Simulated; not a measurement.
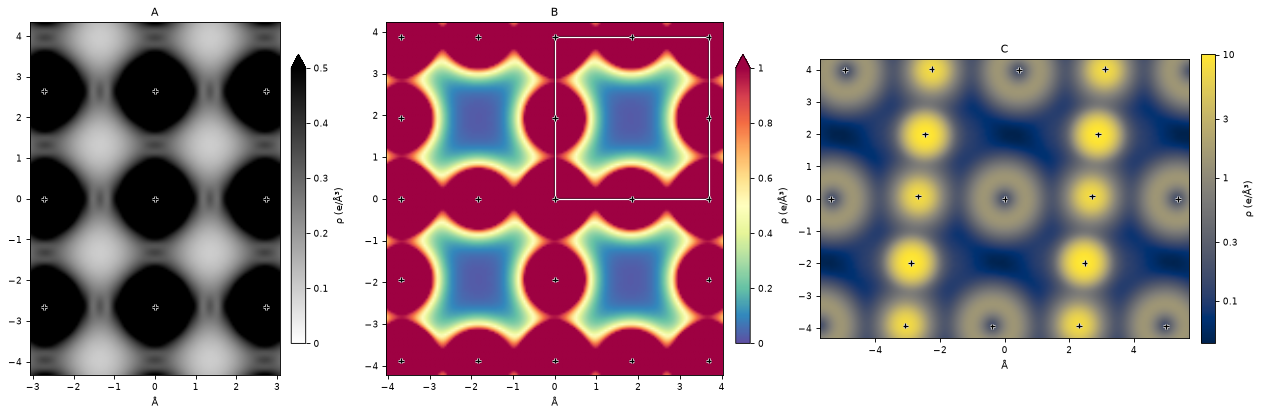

The valence charge density (pseudo) of 3 systems, each on a plane through atoms (crosses mark nuclei in the plane).

These are results of Kohn-Sham DFT of a periodic cell, PBE, built-in PAW, not measurements.

System 1: Ge, the (100) plane of the conventional cell. Space group P4/mmm; a generated structure, not necessarily the stable one; computed pressure about −3 GPa in this cell.

```yaml
crystal:
  lattice:
    - [5.45020, 0.00000, 0.00000]
    - [0.00000, 5.45020, 0.00000]
    - [0.00000, 0.00000, 2.65536]
  atoms:
    - { symbol: Ge, position: [0.00000, 0.00000, 0.00000] }
    - { symbol: Ge, position: [0.00000, 0.50000, 0.00000] }
    - { symbol: Ge, position: [0.50000, 0.00000, 0.00000] }
```

System 2: BaTiO3, the (101) plane of the conventional cell. Space group P1; not relaxed (largest force 1.0 eV/Å); computed pressure about 15 GPa in this cell.

```cif
data_structure
_symmetry_space_group_name_H-M 'P 1'
_symmetry_Int_Tables_number 1
_cell_length_a 5.1304
_cell_length_b 5.3701
_cell_length_c 5.6306
_cell_angle_alpha 116.147
_cell_angle_beta 95.575
_cell_angle_gamma 108.935
_cell_volume 126.34
loop_
_atom_site_label
_atom_site_type_symbol
_atom_site_fract_x
_atom_site_fract_y
_atom_site_fract_z
_atom_site_occupancy
Ba1 Ba 0.49382 0.99518 0.50088 1
Ba2 Ba 0.99798 0.00134 0.99986 1
Ti1 Ti 0.75598 0.50508 0.26071 1
Ti2 Ti 0.25252 0.50094 0.75919 1
O1 O 0.50020 0.99803 0.98937 1
O2 O 0.00171 0.99939 0.49130 1
O3 O 0.99636 0.50062 0.50087 1
O4 O 0.49637 0.50371 0.00080 1
O5 O 0.50232 0.49546 0.49113 1
O6 O 0.00275 0.50025 0.99833 1
```

System 3: Ta2O5, the (001) plane of the conventional cell. Space group Pmmm.

```yaml
crystal:
  lattice:
    - [3.68556, 0.00000, 0.00000]
    - [0.00000, 3.87547, 0.00000]
    - [0.00000, 0.00000, 6.48615]
  atoms:
    - { symbol: Ta, position: [0.00000, 0.00000, 0.00000] }
    - { symbol: Ta, position: [0.50000, 0.00000, 0.50000] }
    - { symbol: O, position: [0.00000, 0.50000, 0.00000] }
    - { symbol: O, position: [0.50000, 0.00000, 0.00000] }
    - { symbol: O, position: [0.50000, 0.50000, 0.50000] }
    - { symbol: O, position: [0.00000, 0.00000, 0.67951] }
    - { symbol: O, position: [0.00000, 0.00000, 0.32049] }
```

Q: Match each panel to its system.

A: Panel A is system 1, Ge: the plane holds Ge. Ge–Ge (2.66 Å): the density is about 0.37 e/Å³ at the midpoint. Panel B is system 3, Ta2O5: the plane holds Ta and O. Ta–O (1.84 Å): the density is about 1.3 e/Å³ at the midpoint. Panel C is system 2, BaTiO3: the plane holds Ba, Ti and O.

Wall times: PBE relaxation (3 atoms), 2.4 s on 2 threads of Arm Neoverse V2; PBE single point (10 atoms), 3.8 s on 4 threads of Arm Neoverse V1; PBE cell relaxation (7 atoms), 18 s on 4 threads of Arm Neoverse V1. Launch command of the longest: `dft run input.yaml --threads 4 --pin off --max-ram 11264MiB --backend cpu --events-out ev --progress --plain --runs-dir out`. Each time covers all that its run computed. The hosts were shared, so the times are rough. The program was a development build.
